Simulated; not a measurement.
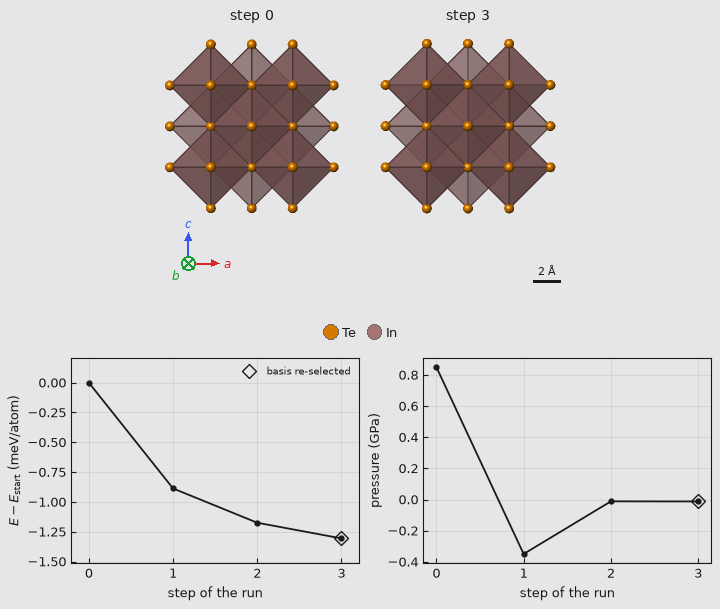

First and last geometry of a relaxation of crystalline InTe (set up in Fm-3m), with the history of the run. A polyhedral model of the conventional cell (4 times the calculation's cell), seen along the b axis. Lengths and directions refer to the drawn axes.

The run lets cell and atoms move.

Level of theory: Kohn-Sham DFT of a periodic cell, HSE06, built-in PAW.

The input:
```yaml
crystal:
  lattice:
    - [0.0, 3.08, 3.08]
    - [3.08, 0.0, 3.08]
    - [3.08, 3.08, 0.0]
  atoms:
    - { symbol: Te, position: [0.5, 0.5, 0.5] }
    - { symbol: In, position: [0.0, 0.0, 0.0] }
hamiltonian:
  xc: hse06
  pseudopotentials: { kind: paw }
kpoints:
  mp_grid: { grid: [4, 4, 4] }
scf:
  occupations: { method: fermi_dirac, width: 0.05 }
output:
  forces: true
  stress: true
  write_density: true
  write_potential: true
  elf: true
  volumetric_format: npy
relax:
  f_tol: 0.01
  max_steps: 40
  cell: { stress_tol: 0.05 }
```

Launched with:
```bash
dft run input.yaml --threads 2 --pin off --max-ram 5632MiB --backend cpu --events-out ev --progress --plain --runs-dir out
```

Question: What do the curves and the structures tell?

Answer: It converged. Over 2 accepted moves (3 points after the start) the energy falls by 1.3 meV per atom. All forces vanish by symmetry, so only the cell relaxes. Pressure: 0.85 GPa at the start and −0.01 GPa at the end. At 1 point the geometry stayed and the basis and grid were re-selected for the new cell (energy shift of 0.1 meV per atom at most each time). No atom moves by more than 0.005 Å relative to the cell. The drawn cell changes as follows: a = b = c 6.160 → 6.195 Å (+0.6 %); the volume changes by +1.7 %. Some distances before and after: In–Te 3.080 → 3.098 Å. The space group stays Fm-3m (No. 225).

The HSE06 cell relaxation behind this (2 atoms in its input) needed 35 s on 2 threads of Arm Neoverse V2, with a peak memory of 0.85 GiB. The host was shared, so the time is rough. The program was a development build.
